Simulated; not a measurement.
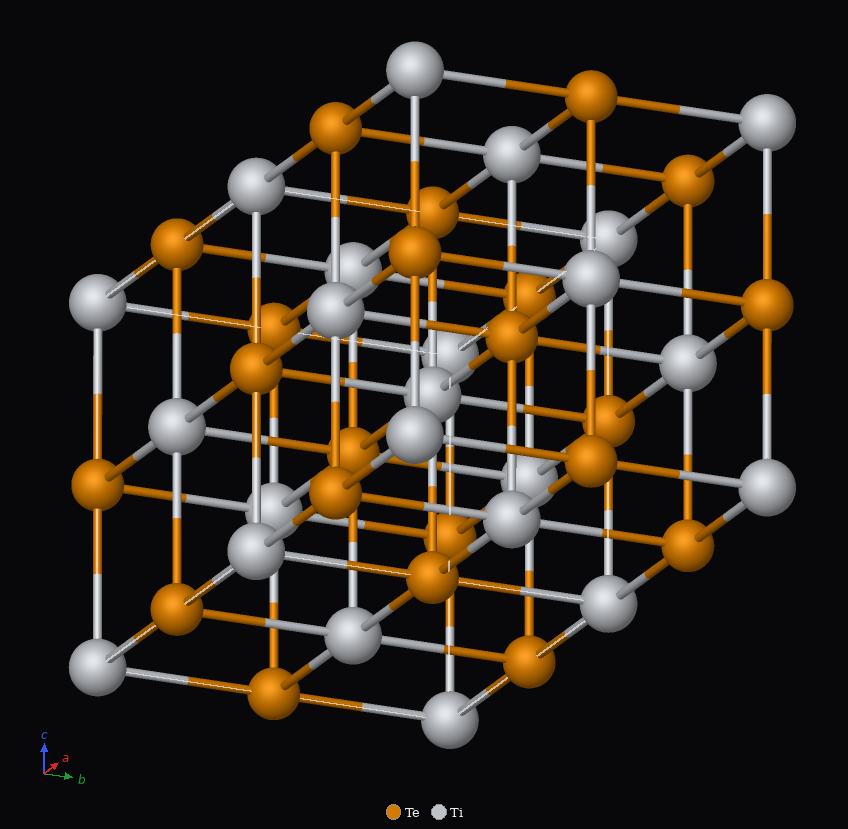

Crystal structure, ball-and-stick style, seen from a general direction. The drawing covers 2×1×1 cells, and the solid lines enclose one drawn cell (a repeat of the simulation cell). Cell: a = 5.563 Å, b = 5.563 Å, c = 5.563 Å, α = 90.06°, β = 89.94°, γ = 89.94°.

What can be read from this drawing?

Formula: TiTe. Within 0.01 Å the space group is Fm-3m (No. 225), face-centred cubic: rock salt (NaCl type). Counting shared atoms by their share gives 4 Ti, 4 Te, or 8 atoms. About every Te there are six Ti in an octahedral arrangement at about 2.8 Å. Ti is coordinated by six Te in an octahedral arrangement at about 2.8 Å. The bonds build a three-dimensional framework.

The structure comes from a structure listed in the Materials Project, with elements exchanged, so it need not be a known form of the compound. Atoms and cell were optimised with the program, DFT PBEsol, scalar-relativistic, plane waves, PAW.

Run time: the PBEsol cell relaxation behind this (2 atoms in its input) took 18 s (wall time) on one thread of AMD EPYC 9R45 (Zen 5), with a peak memory of 0.54 GiB. The host was shared, so the time is rough. The program was a development build.
